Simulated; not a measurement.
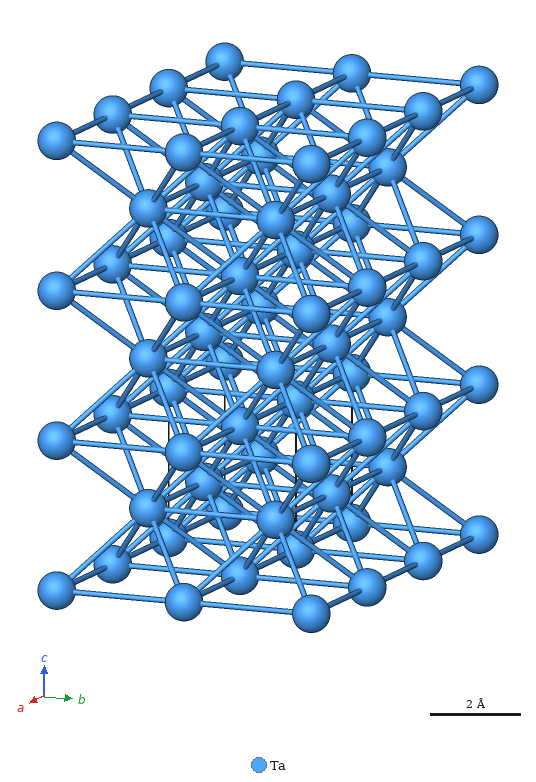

Figure 1. The starting structure (ball-and-stick view of the cell of the calculation, repeated 3 × 2 × 3, seen slightly off an axis).

Geometry relaxation of Ta (part 1 of 2)

- system: Ta (2 atoms in the cell)
- method: DFT PBE, scalar-relativistic, plane waves, PAW, no spin polarisation

The structure derives from a Materials Project entry. It belongs to a series of runs on one base structure; here: biaxial strain in the a-b plane, c and atoms relaxed: -6.0 %.

### Output
```
Engine: dft, aarch64-unknown-linux-gnu
Pseudopotentials: kind: paw
Pseudopotential: Ta, paw, valence charge 13, recommended cutoff 420 eV (normal), Ta.paw
Functional definition: PBE
  parameter kappa = 0.804
  parameter beta = 0.06672455060314922
  exchange = pbe_x(kappa = kappa, mu = beta*pi^2/3)
  correlation = pbe_c(beta = beta)
Crystal: 2 atoms, lattice volume = 33.470 Å³
Basis set: ecut = 420 eV, 659 PW (Γ), exchange–correlation on 48×48×48 points (8 copies of the dense FFT grid, shifted against one another)
Bands: 17, of which v1, the nominal top of the filled ones, is band 13 counted from 1 (12 counted from 0)
Symmetry: 32 space group operations
Space group: I4/mmm (ITA 139), of the structure as read, at distance tolerance 3.2e-5 Å
k-points: 405 of 4096
Non-local potential: Ta, projectors of the file, l = 0: 3, l = 1: 2, l = 2: 2, l = 3: 1
PAW form: soft (Blöchl's): semilocal exchange-correlation on the pseudo side does not see the compensation charge
PAW one-centre angular grid: Ta, 590 points (default); XC on 64 Gauss nodes
Initial density: superposition of atomic densities (neutral atoms: chi_scale 0, normalization atom), corrected by the library's trained network
Initial wavefunctions: pseudopotential atomic-orbital guess
Functional: x = pbe(κ = 0.804, μ = 0.2195149727645171), c = pbe(β = 0.06672455060314922)
SCF iter   1: F=—  HF=-19864.234283 eV  |F-HF|=—  |Δ(HF+E_count)|=         —  Δρ=2.95e-3  dr2=1.27e-3  ethr=1.77e-3  ⟨swp⟩=5.1  Hψ=30380  notcnv=0
preconditioner: auto → none  [metal: Δε(μ)=0.012 eV  Ē_g=5.266 eV  σ=0.100 eV  W_gap=0.06  n_scr=6 (ndim 8)  ℏωp=20.3 eV  f_vac=0.000  D(μ)=2.50/eV (n_scr^D=28)  sad-step TF]
SCF iter   2: F=—  HF=-19864.234154 eV  |F-HF|=—  |Δ(HF+E_count)|=   1.29e-4  Δρ=1.60e-3  dr2=4.86e-4  ethr=4.87e-6  ⟨swp⟩=2.2  Hψ=13632  notcnv=0
SCF iter   3: F=—  HF=-19864.234096 eV  |F-HF|=—  |Δ(HF+E_count)|=   5.85e-5  Δρ=4.26e-4  dr2=3.27e-5  ethr=1.87e-6  ⟨swp⟩=2.0  Hψ=11460  notcnv=0
SCF iter   4: F=—  HF=-19864.234098 eV  |F-HF|=—  |Δ(HF+E_count)|=   2.50e-6  Δρ=1.55e-4  dr2=2.94e-6  ethr=1.26e-7  ⟨swp⟩=2.3  Hψ=11160  notcnv=0
iter 5 did not close the SCF: its close was put off for the readings that it lacked (scf_convergence_deferred on its scf_iter line)
SCF iter   5: F=-19864.234097 eV  HF=-19864.234097 eV  |F-HF|=2.68e-8  |Δ(HF+E_count)|=   1.30e-6  Δρ=1.96e-5  dr2=4.92e-8  ethr=1.13e-8  ⟨swp⟩=2.0  Hψ=12004  notcnv=0
SCF iter   6: F=-19864.234097 eV  HF=-19864.234097 eV  |F-HF|=3.89e-9  |Δ(HF+E_count)|=   1.31e-8  Δρ=6.87e-6  dr2=5.86e-9  ethr=1.89e-10  ⟨swp⟩=2.6  Hψ=23547  notcnv=0
SCF 1 converged in 6 iterations: F = -19864.234097 eV  dr2 = 5.86e-9
  greatest PAW one-centre occupation: 1.000 electrons in one spin orbital (limit 2), on the Ta atom at site 1 (counted from 0), in its partial waves of l = 0
relax step   1: F+E_penalty+E_count = -19864.23409681 eV  Δ(F+E_penalty+E_count) = +0.000e0 eV  max|allowed force component| = 2.189e-29 eV/Å  Δτ_max = 0.0000 Å  P = +21.352 GPa  Ω = 33.470 Å³  fix = [a, b, gamma]  reactions: a +25.620, b +25.620 GPa  (6 SCF iters, dr2 threshold 1.00e-7 eV, accepted)
Crystal: 2 atoms, lattice volume = 35.102 Å³
Basis set: ecut = 420 eV, 685 PW (Γ), exchange–correlation on 48×48×48 points (8 copies of the dense FFT grid, shifted against one another)
Initial density: handed on by an earlier stage of this run
Initial wavefunctions: those handed on with the density
iter 1 solved again at ethr=1.15e-5 eV; its pass at ethr=3.10e-3 eV (dr2=2.98e-3 eV) is discarded
SCF iter   1: F=—  HF=-19864.299032 eV  |F-HF|=—  |Δ(HF+E_count)|=         —  Δρ=4.21e-3  dr2=2.80e-3  ethr=1.15e-5  ⟨swp⟩=2.1  Hψ=48284  notcnv=0
preconditioner: auto → none  [metal: Δε(μ)=0.003 eV  Ē_g=4.996 eV  σ=0.100 eV  W_gap=0.02  n_scr=6 (ndim 8)  ℏωp=19.8 eV  f_vac=0.000  D(μ)=2.55/eV (n_scr^D=28)]
SCF iter   2: F=—  HF=-19864.299181 eV  |F-HF|=—  |Δ(HF+E_count)|=   1.49e-4  Δρ=2.02e-3  dr2=5.57e-4  ethr=1.08e-5  ⟨swp⟩=1.2  Hψ=7245  notcnv=0
SCF iter   3: F=—  HF=-19864.299325 eV  |F-HF|=—  |Δ(HF+E_count)|=   1.45e-4  Δρ=2.03e-4  dr2=8.71e-6  ethr=2.14e-6  ⟨swp⟩=1.0  Hψ=6885  notcnv=0
SCF iter   4: F=—  HF=-19864.299310 eV  |F-HF|=—  |Δ(HF+E_count)|=   1.53e-5  Δρ=1.62e-5  dr2=2.59e-8  ethr=3.35e-8  ⟨swp⟩=2.2  Hψ=11186  notcnv=0
iter 5 did not close the SCF: its close was put off for the readings that it lacked (scf_convergence_deferred on its scf_iter line)
SCF iter   5: F=-19864.299310 eV  HF=-19864.299310 eV  |F-HF|=1.11e-9  |Δ(HF+E_count)|=   2.38e-8  Δρ=4.07e-6  dr2=1.41e-9  ethr=9.96e-11  ⟨swp⟩=2.5  Hψ=11787  notcnv=0
SCF iter   6: F=-19864.299310 eV  HF=-19864.299310 eV  |F-HF|=7.28e-12  |Δ(HF+E_count)|=   1.22e-9  Δρ=1.86e-7  dr2=4.29e-12  ethr=5.41e-12  ⟨swp⟩=1.0  Hψ=19764  notcnv=0
the search or the solves at the SCF's close seem to have found levels that the self-consistency loop had missed (the run counts 1). By its estimate they hold under 1e-12 electrons; where the run keeps them, the occupations were computed again with them
SCF 2 converged in 6 iterations: F = -19864.299310 eV  dr2 = 4.29e-12
  greatest PAW one-centre occupation: 0.999 electrons in one spin orbital (limit 2), on the Ta atom at site 1 (counted from 0), in its partial waves of l = 0
relax step   2: F+E_penalty+E_count = -19864.29931003 eV  Δ(F+E_penalty+E_count) = -6.521e-2 eV  max|allowed force component| = 2.120e-30 eV/Å  Δτ_max = 0.0000 Å  P = +10.519 GPa  Ω = 35.102 Å³  energy of the carried Pulay correction = -6.463e-4 eV  fix = [a, b, gamma]  reactions: a +15.438, b +15.438 GPa  (6 SCF iters, dr2 threshold 2.00e-7 eV, accepted)
Crystal: 2 atoms, lattice volume = 35.194 Å³
iter 1 solved again at ethr=5.35e-8 eV; its pass at ethr=3.10e-3 eV (dr2=1.39e-5 eV) is discarded
SCF iter   1: F=—  HF=-19864.299511 eV  |F-HF|=—  |Δ(HF+E_count)|=         —  Δρ=2.21e-4  dr2=7.43e-6  ethr=5.35e-8  ⟨swp⟩=3.3  Hψ=44893  notcnv=0
preconditioner: auto → none  [metal: Δε(μ)=0.008 eV  Ē_g=4.975 eV  σ=0.100 eV  W_gap=0.05  n_scr=6 (ndim 8)  ℏωp=19.8 eV  f_vac=0.000  D(μ)=2.55/eV (n_scr^D=28)]
SCF iter   2: F=—  HF=-19864.299493 eV  |F-HF|=—  |Δ(HF+E_count)|=   1.84e-5  Δρ=1.06e-4  dr2=1.52e-6  ethr=2.86e-8  ⟨swp⟩=1.0  Hψ=6934  notcnv=0
iter 3 did not close the SCF: its close was put off for the readings that it lacked (scf_convergence_deferred on its scf_iter line)
SCF iter   3: F=-19864.299493 eV  HF=-19864.299493 eV  |F-HF|=1.55e-9  |Δ(HF+E_count)|=   4.48e-7  Δρ=8.64e-6  dr2=1.22e-8  ethr=5.84e-9  ⟨swp⟩=1.0  Hψ=6885  notcnv=0
iter 4 did not close the SCF: its close was put off for the readings that it lacked (scf_convergence_deferred on its scf_iter line)
SCF iter   4: F=-19864.299493 eV  HF=-19864.299493 eV  |F-HF|=2.18e-11  |Δ(HF+E_count)|=   7.17e-9  Δρ=1.15e-6  dr2=1.92e-10  ethr=4.70e-11  ⟨swp⟩=2.5  Hψ=11730  notcnv=0
iter 5 did not close the SCF: its close was put off for the readings that it lacked (scf_convergence_deferred on its scf_iter line)
SCF iter   5: F=-19864.299493 eV  HF=-19864.299493 eV  |F-HF|=3.64e-12  |Δ(HF+E_count)|=    0.00e0  Δρ=1.80e-7  dr2=3.71e-12  ethr=1.00e-12  ⟨swp⟩=2.2  Hψ=11681  notcnv=0
SCF iter   6: F=-19864.299493 eV  HF=-19864.299493 eV  |F-HF|=7.28e-12  |Δ(HF+E_count)|=  2.18e-11  Δρ=1.88e-8  dr2=7.44e-14  ethr=1.00e-12  ⟨swp⟩=1.0  Hψ=15390  notcnv=0
SCF 3 converged in 6 iterations: F = -19864.299493 eV  dr2 = 7.44e-14
relax step   3: F+E_penalty+E_count = -19864.29949333 eV  Δ(F+E_penalty+E_count) = -1.833e-4 eV  max|allowed force component| = 1.578e-30 eV/Å  Δτ_max = 0.0000 Å  P = +9.974 GPa  Ω = 35.194 Å³  energy of the carried Pulay correction = -6.816e-4 eV  fix = [a, b, gamma]  reactions: a +14.919, b +14.919 GPa  (6 SCF iters, dr2 threshold 2.00e-7 eV, accepted)
Crystal: 2 atoms, lattice volume = 35.207 Å³
iter 1 solved again at ethr=1.06e-9 eV; its pass at ethr=3.10e-3 eV (dr2=2.77e-7 eV) is discarded
SCF iter   1: F=—  HF=-19864.299511 eV  |F-HF|=—  |Δ(HF+E_count)|=         —  Δρ=3.13e-5  dr2=1.49e-7  ethr=1.06e-9  ⟨swp⟩=3.3  Hψ=44890  notcnv=0
preconditioner: auto → none  [metal: Δε(μ)=0.008 eV  Ē_g=4.972 eV  σ=0.100 eV  W_gap=0.05  n_scr=6 (ndim 8)  ℏωp=19.8 eV  f_vac=0.000  D(μ)=2.55/eV (n_scr^D=28)]
SCF iter   2: F=—  HF=-19864.299492 eV  |F-HF|=—  |Δ(HF+E_count)|=   1.96e-5  Δρ=1.49e-5  dr2=3.02e-8  ethr=5.73e-10  ⟨swp⟩=1.4  Hψ=7601  notcnv=0
iter 3 did not close the SCF: its close was put off for the readings that it lacked (scf_convergence_deferred on its scf_iter line)
SCF iter   3: F=-19864.299492 eV  HF=-19864.299492 eV  |F-HF|=2.18e-11  |Δ(HF+E_count)|=   9.02e-9  Δρ=1.29e-6  dr2=2.70e-10  ethr=1.16e-10  ⟨swp⟩=1.0  Hψ=6885  notcnv=0
iter 4 did not close the SCF: its close was put off for the readings that it lacked (scf_convergence_deferred on its scf_iter line)
SCF iter   4: F=-19864.299492 eV  HF=-19864.299492 eV  |F-HF|=1.46e-11  |Δ(HF+E_count)|=  1.20e-10  Δρ=1.68e-7  dr2=3.57e-12  ethr=1.04e-12  ⟨swp⟩=2.6  Hψ=11686  notcnv=0
iter 5 did not close the SCF: its close was put off for the readings that it lacked (scf_convergence_deferred on its scf_iter line)
SCF iter   5: F=-19864.299492 eV  HF=-19864.299492 eV  |F-HF|=7.28e-12  |Δ(HF+E_count)|=  3.64e-12  Δρ=2.47e-8  dr2=1.02e-13  ethr=1.00e-12  ⟨swp⟩=1.0  Hψ=6885  notcnv=0
iter 6 did not close the SCF: its close was put off for the readings that it lacked (scf_convergence_deferred on its scf_iter line)
SCF iter   6: F=-19864.299492 eV  HF=-19864.299492 eV  |F-HF|=1.82e-11  |Δ(HF+E_count)|=  1.09e-11  Δρ=3.02e-9  dr2=1.68e-15  ethr=1.00e-12  ⟨swp⟩=1.0  Hψ=6885  notcnv=0
SCF iter   7: F=-19864.299492 eV  HF=-19864.299492 eV  |F-HF|=3.64e-12  |Δ(HF+E_count)|=  7.28e-12  Δρ=1.17e-9  dr2=4.72e-16  ethr=1.00e-12  ⟨swp⟩=1.0  Hψ=15390  notcnv=0
SCF 4 converged in 7 iterations: F = -19864.299492 eV  dr2 = 4.72e-16
relax step   4: F+E_penalty+E_count = -19864.29949180 eV  Δ(F+E_penalty+E_count) = +1.526e-6 eV  max|allowed force component| = 2.145e-30 eV/Å  Δτ_max = 0.0000 Å  P = +9.898 GPa  Ω = 35.207 Å³  energy of the carried Pulay correction = -6.866e-4 eV  fix = [a, b, gamma]  reactions: a +14.846, b +14.846 GPa  (7 SCF iters, dr2 threshold 1.80e-8 eV, accepted)
Basis set: ecut = 420 eV, 685 PW (Γ), exchange–correlation on 48×48×50 points (8 copies of the dense FFT grid, shifted against one another)
Initial wavefunctions: pseudopotential atomic-orbital guess (no wavefunctions were taken with the density)
iter 1 solved again at ethr=1.20e-7 eV; its pass at ethr=3.10e-3 eV (dr2=3.13e-5 eV) is discarded
SCF iter   1: F=—  HF=-19864.300425 eV  |F-HF|=—  |Δ(HF+E_count)|=         —  Δρ=4.11e-4  dr2=1.94e-6  ethr=1.20e-7  ⟨swp⟩=3.0  Hψ=47351  notcnv=0
SCF iter   2: F=—  HF=-19864.300494 eV  |F-HF|=—  |Δ(HF+E_count)|=   6.86e-5  Δρ=2.05e-4  dr2=4.61e-7  ethr=7.45e-9  ⟨swp⟩=1.0  Hψ=6908  notcnv=0
SCF iter   3: F=—  HF=-19864.300516 eV  |F-HF|=—  |Δ(HF+E_count)|=   2.25e-5  Δρ=3.82e-6  dr2=5.52e-10  ethr=1.77e-9  ⟨swp⟩=2.3  Hψ=11244  notcnv=0
SCF iter   4: F=—  HF=-19864.300516 eV  |F-HF|=—  |Δ(HF+E_count)|=   6.03e-9  Δρ=2.46e-7  dr2=4.40e-12  ethr=2.12e-12  ⟨swp⟩=2.3  Hψ=11700  notcnv=0
iter 5 did not close the SCF: its close was put off for the readings that it lacked (scf_convergence_deferred on its scf_iter line)
SCF iter   5: F=-19864.300516 eV  HF=-19864.300516 eV  |F-HF|=7.28e-12  |Δ(HF+E_count)|=  2.18e-11  Δρ=3.11e-8  dr2=1.22e-13  ethr=1.00e-12  ⟨swp⟩=1.0  Hψ=6885  notcnv=0
iter 6 did not close the SCF: its close was put off for the readings that it lacked (scf_convergence_deferred on its scf_iter line)
SCF iter   6: F=-19864.300516 eV  HF=-19864.300516 eV  |F-HF|=7.28e-12  |Δ(HF+E_count)|=    0.00e0  Δρ=7.28e-9  dr2=1.91e-14  ethr=1.00e-12  ⟨swp⟩=1.0  Hψ=6885  notcnv=0
iter 7 did not close the SCF: its close was put off for the readings that it lacked (scf_convergence_deferred on its scf_iter line)
SCF iter   7: F=-19864.300516 eV  HF=-19864.300516 eV  |F-HF|=0.00e0  |Δ(HF+E_count)|=  3.64e-12  Δρ=7.07e-10  dr2=2.53e-17  ethr=1.00e-12  ⟨swp⟩=1.0  Hψ=6885  notcnv=0
iter 8 did not close the SCF: its close was put off for the readings that it lacked (scf_convergence_deferred on its scf_iter line)
SCF iter   8: F=-19864.300516 eV  HF=-19864.300516 eV  |F-HF|=0.00e0  |Δ(HF+E_count)|=  1.09e-11  Δρ=5.55e-10  dr2=1.09e-16  ethr=1.00e-12  ⟨swp⟩=1.0  Hψ=6885  notcnv=0  recentre
SCF iter   9: F=-19864.300516 eV  HF=-19864.300516 eV  |F-HF|=7.28e-12  |Δ(HF+E_count)|=  7.28e-12  Δρ=8.73e-11  dr2=2.09e-18  ethr=1.00e-12  ⟨swp⟩=2.0  Hψ=16989  notcnv=0
SCF 5 converged in 9 iterations: F = -19864.300516 eV  dr2 = 2.09e-18
relax step   5: F+E_penalty+E_count = -19864.30051641 eV  Δ(F+E_penalty+E_count) = -1.025e-3 eV  max|allowed force component| = 2.046e-30 eV/Å  Δτ_max = 0.0000 Å  P = +9.926 GPa  Ω = 35.207 Å³  fix = [a, b, gamma]  reactions: a +14.858, b +14.858 GPa  stress off target by 6.31e-2 GPa on what of the cell is left free  SCF on the basis re-selected at this cell (its energy is not comparable with the rows above)  (9 SCF iters)
basis re-selected at this cell: Δ(F+E_penalty+E_count) = -1.025e-3 eV, ΔP = +0.029 GPa vs the last step (what re-selecting the basis moved, of the pressure what is left beyond the Pulay correction that the steps carried, after the strain that the cell walked since its last selection, with what the two solves' SCF thresholds leave and, on support functions, any second-order correction that the steps lacked; it is no measure of the basis error at this ecutwfc). The dense FFT grid was sized anew with the basis: this SCF ran on 24×24×25 points, the steps before it on 24×24×24, so part of this shift can come from that change (see relax.cell in the input reference). This SCF's stress stands 6.31e-2 GPa from its target on what of the cell is left free (relax.cell.stress_tol is 1.50e-2 GPa) and its largest allowed force component is 2.05e-30 eV/Å (relax.f_tol is 8.00e-3 eV/Å): not within both, so this SCF does not close the relaxation
Crystal: 2 atoms, lattice volume = 35.217 Å³
iter 1 solved again at ethr=6.03e-10 eV; its pass at ethr=3.10e-3 eV (dr2=1.57e-7 eV) is discarded
```

Timing: the PBE cell relaxation behind this (2 atoms in its input) needed 79 s of wall time on one thread of Arm Neoverse V2, with a peak memory of 0.48 GiB. Command: `dft run input.yaml --threads 1 --pin off --max-ram 2560MiB --backend cpu --events-out ev --progress --plain --runs-dir out`. The host was shared with other jobs. The program was a development build.
